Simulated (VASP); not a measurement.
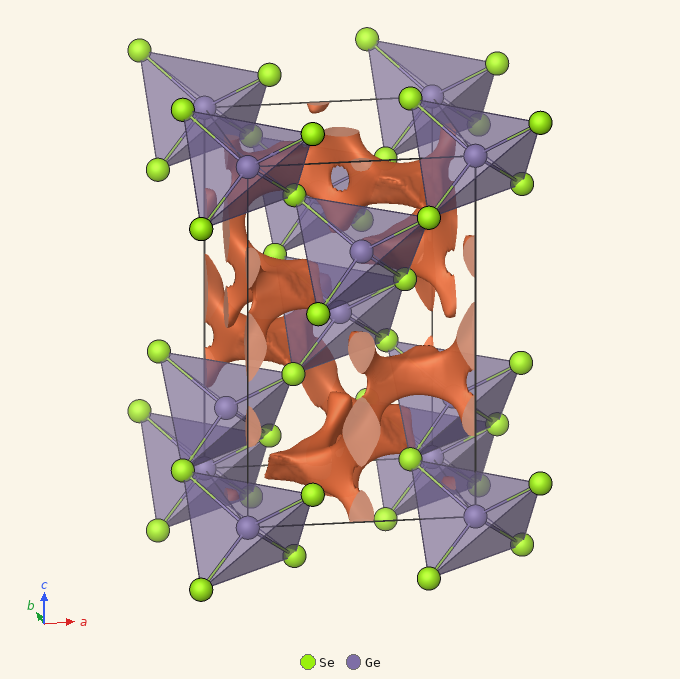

Bond-valence mismatch map for Li+ in GeSe2 in space group I-42d: the orange surface encloses the points where |V − 1| < 0.6 v.u. (1×1×1 cells, view slightly off an axis). Pale faces close the region where the drawn box cuts it.

At each point the valence sum V of a Li+ ion is computed from the anions within 5 Å (s = exp((R0 − d)/b), R0 fitted to published crystal structures with b = 0.37 Å; R0: Li+–Se 2.032 Å). Points too close to the other cations are excluded (2.0 Å from Ge). Li+ is a guest here, not part of the formula. This is an empirical screen for pathways, not an energy calculation.

The cell is taken from a cell listed in the Materials Project, as set up for an electronic-structure calculation.

```cif
data_structure
_symmetry_space_group_name_H-M 'P 1'
_symmetry_Int_Tables_number 1
_cell_length_a 5.9366
_cell_length_b 5.9366
_cell_length_c 9.5713
_cell_angle_alpha 90.000
_cell_angle_beta 90.000
_cell_angle_gamma 90.000
_cell_volume 337.33
loop_
_atom_site_label
_atom_site_type_symbol
_atom_site_fract_x
_atom_site_fract_y
_atom_site_fract_z
_atom_site_occupancy
Se1 Se 0.75000 0.73796 0.37500 1
Se2 Se 0.23796 0.75000 0.12500 1
Se3 Se 0.76204 0.25000 0.12500 1
Se4 Se 0.25000 0.26204 0.37500 1
Ge1 Ge 0.00000 0.00000 0.00000 1
Ge2 Ge 0.00000 0.50000 0.25000 1
Se5 Se 0.25000 0.23796 0.87500 1
Se6 Se 0.73796 0.25000 0.62500 1
Se7 Se 0.26204 0.75000 0.62500 1
Se8 Se 0.75000 0.76204 0.87500 1
Ge3 Ge 0.50000 0.50000 0.50000 1
Ge4 Ge 0.50000 0.00000 0.75000 1
```

**How are the low-mismatch regions connected?**

The regions form a three-dimensional network.

**At which mismatch do paths open?**

From a mismatch of about 0.40 v.u. the regions form a three-dimensional network. These are grid estimates, good to about 0.1 v.u.

Timing: the PBE single point behind this (6 atoms in its input) took 1.7 min of wall time on one MPI rank of AMD EPYC 9R45 (Zen 5). The command was `mpirun -np 1 vasp_std > vasp.out`. The host was shared with other jobs.
